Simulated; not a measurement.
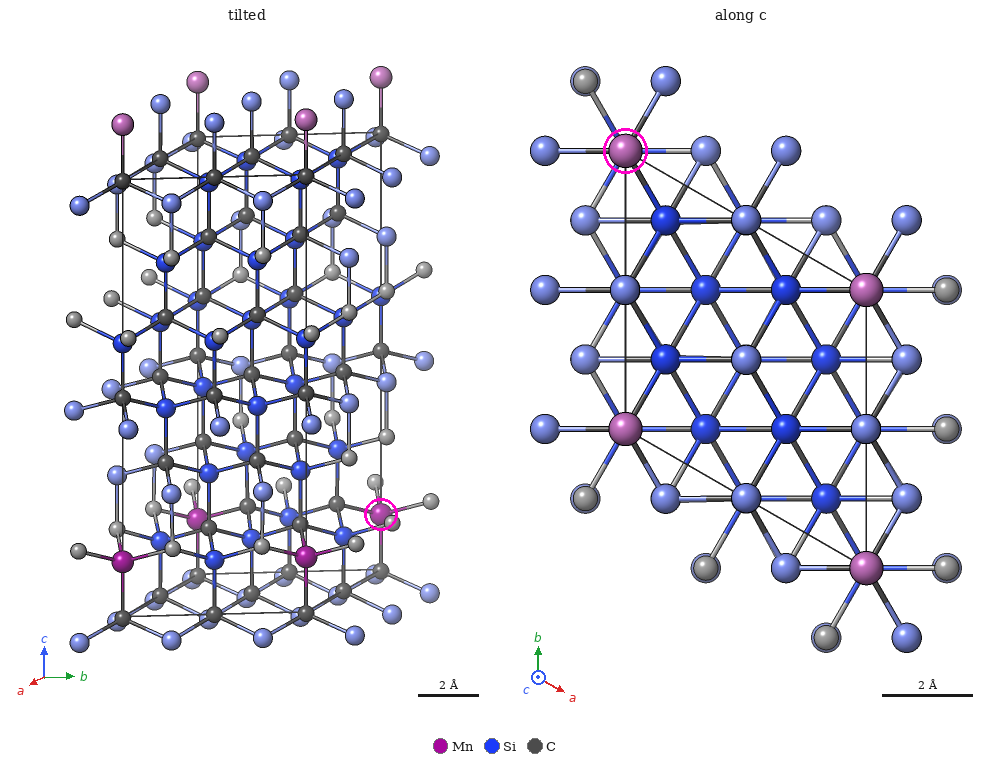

The figure gives a ball-and-stick picture of the atoms, viewed slightly off an axis and along the c axis. The edges of the simulation cell are marked. Atoms just outside the outline that bond to atoms inside are added, in fainter colours.

Bond cut-offs: C–Mn up to 2.79 Å, C–Si up to 2.17 Å (cut-off distances).

The composition is MnSi$_{23}$C$_{24}$.

Q: What are the neighbours of Si?

A: Four C in a tetrahedral arrangement at about 1.9 Å.

Q: Which atom does the ring mark, and what are its neighbours?

A: It is the only manganese atom in the cell, bonded to four C in a tetrahedral arrangement at about 1.9 Å.

Q: In how many dimensions do the bonds extend?

A: The bonds build a three-dimensional framework.

Source of the structure: a structure as deposited in the Crystallography Open Database, repeated into a supercell with a point defect put in. The atoms were relaxed in a fixed cell with DFT, PBE, plane-wave PAW, scalar-relativistic.

Time and hardware: a run of the calculation behind this (48 atoms in its input) took 4.1 min of wall time on 4 threads of Intel Xeon 6975P-C (Granite Rapids), with a peak memory of 3.7 GiB. The host was shared, and the program was a development build.
